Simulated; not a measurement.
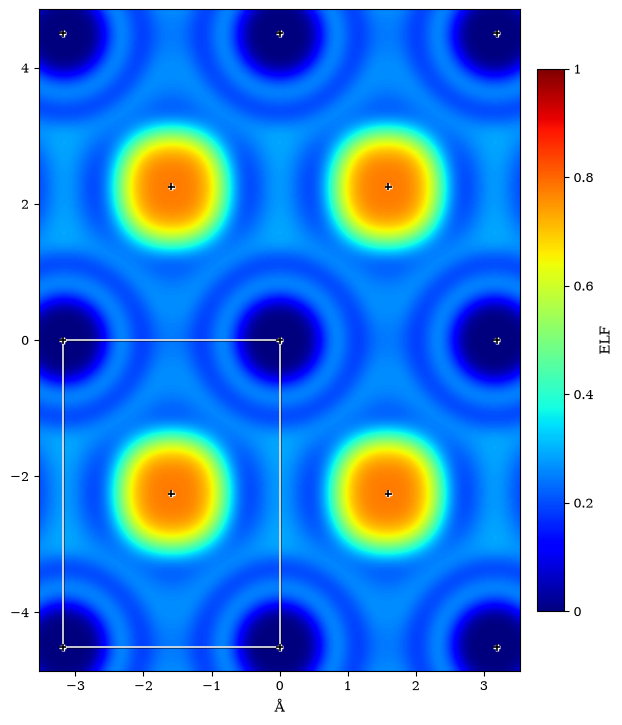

The ELF on a plane through atoms (crosses mark nuclei in the plane).

All numbers below come from DFT PBEsol, scalar-relativistic, plane waves, PAW.

Candidates:
A. InP, a = 5.88 Å, b = 5.88 Å, c = 5.88 Å, α = 90.00°, β = 90.00°, γ = 90.00°. Space group F-43m; a generated structure, not necessarily the stable one.
B. InRh, a = 3.19 Å, b = 3.19 Å, c = 3.19 Å, α = 90.00°, β = 90.00°, γ = 90.00°. Space group Pm-3m; computed without spin polarisation.
C. Cu3Pt, a = 3.67 Å, b = 3.67 Å, c = 3.67 Å, α = 90.00°, β = 90.00°, γ = 90.00°. Space group Pm-3m; computed without spin polarisation.

### Which system is this?

Candidate B: InRh on the (11̄0) plane of the conventional cell, which holds In and Rh. In–Rh (2.76 Å): the ELF is about 0.25 at the midpoint (no shared electron pair shows on this line).

Run times: 3 timed runs behind this (PBEsol cell relaxation; inputs of 2 to 4 atoms) took 3.8 to 30 s of wall time each, on one thread of various AMD EPYC, Arm Neoverse and Intel Xeon processors. The hosts were shared, and the program was a development build.
